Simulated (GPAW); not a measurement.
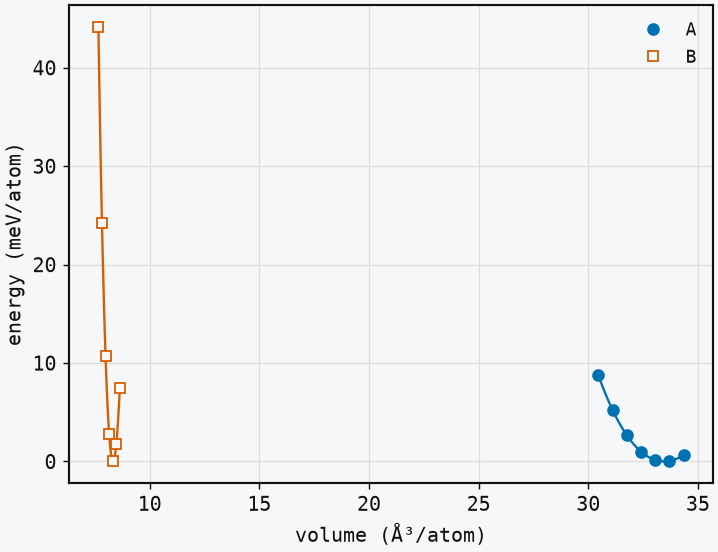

The figure compares two calculations of the energy against volume, each curve from its own zero. The first is for HRh, space group Fm-3m (No. 225).

The cell holds 2 atoms.

Method: PAW DFT in plane waves, on a grid or in atomic orbitals, no spin polarisation; energies at scaled volumes of the given cell, shape and fractions fixed, counted from the fit's minimum, third-order Birch-Murnaghan fit (GPAW 26.7.0). Level: PBE.

- k mesh: 11×11×11
- occupations: Fermi–Dirac
- smearing width: 0.05 eV
- potentials: GPAW PAW data sets (gpaw data 1.2.1)
- wave cutoff: 600 eV
- program settings: basis pw

In the second, Rh is replaced by Cs on all its sites, which gives CsH in the same structure. The second calculation uses k mesh 7×7×7.

Which of A and B is the second calculation, and what did the change do?

Answer. A. The equilibrium volume rises from 8.33 to 33.46 Å³/atom (+302 %) and the bulk modulus falls from 224 to 9 GPa (−96 %).

V0 and the bulk modulus come from third-order Birch–Murnaghan fits.

Run times: of two timed runs behind this (PBE equation of state; inputs of 2 atoms), the shorter took 65 s of wall time and the longer 70 s, on one thread of Arm Neoverse V2 or Intel Xeon Platinum 8488C (Sapphire Rapids). The hosts were shared with other jobs, which can slow a run.
